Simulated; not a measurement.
**PrSb: density, localisation and related maps**

```xyz
2
Lattice="4.1151 0.0000 0.0000 0.0000 4.1151 0.0000 0.0000 0.0000 3.4411" Properties=species:S:1:pos:R:3 pbc="T T T"
Pr    0.0000    0.0000    0.0000
Sb    2.0575    2.0575    1.7206
```

Space group P4/mmm; a structure from a database of computed crystals, not necessarily the ambient phase; the SCF solution may not be the lowest one; no Hubbard U on the f states and no spin–orbit coupling; the program warned that a lower state may break the symmetry and an open shell was started evenly filled; spin-polarised.

These are results of an electronic-structure code, Kohn-Sham DFT of a periodic cell, PBE, built-in PAW, not measurements.

In a PAW calculation such maps are meaningful between the atoms, not at the nuclei.

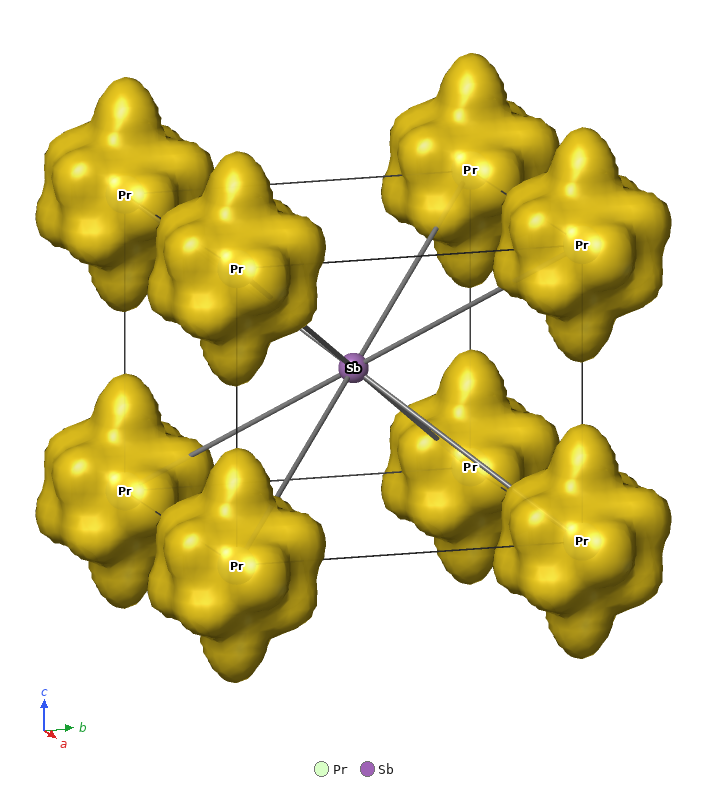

Figure 1. Isosurfaces of the magnetisation density (up minus down) at +0.1 (yellow) and −0.1 e/Å³ (cyan), seen slightly off an axis. Sticks mark near contacts.

Where is the spin, and how is it ordered?

Answer. The spin density sits on Pr: +2.4 μB in one cell of 2 atoms, with smaller moments on Sb (up to −0.07 μB): parallel moments, as they must be, since the calculation's own cell holds one magnetic site. The cell of the calculation (2 atoms) carries 2.5 μB of net spin moment. Only one sign reaches the isovalue.

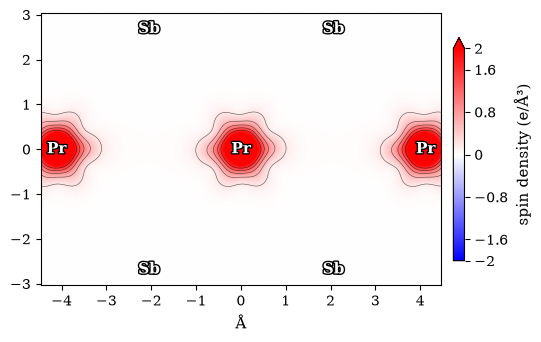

Figure 2. Magnetisation density (up minus down) on the (011̄) plane of the conventional cell.

Interpret the plot.

Answer. Atoms in the plane: Pr and Sb. The spin density sits on Pr: +2.4 μB in one cell of 2 atoms, with smaller moments on Sb (up to −0.07 μB): parallel moments, as they must be, since the calculation's own cell holds one magnetic site. The cell of the calculation (2 atoms) carries 2.5 μB of net spin moment.

Timing: the PBE single point behind this (2 atoms in its input) needed 67 s of wall time on 2 threads of Arm Neoverse V1, with a peak memory of 0.57 GiB. Launch command: `dft run input.yaml --threads 2 --pin off --max-ram 5120MiB --backend cpu --events-out ev --progress --plain --runs-dir out`. The host was shared, and the program was a development build.
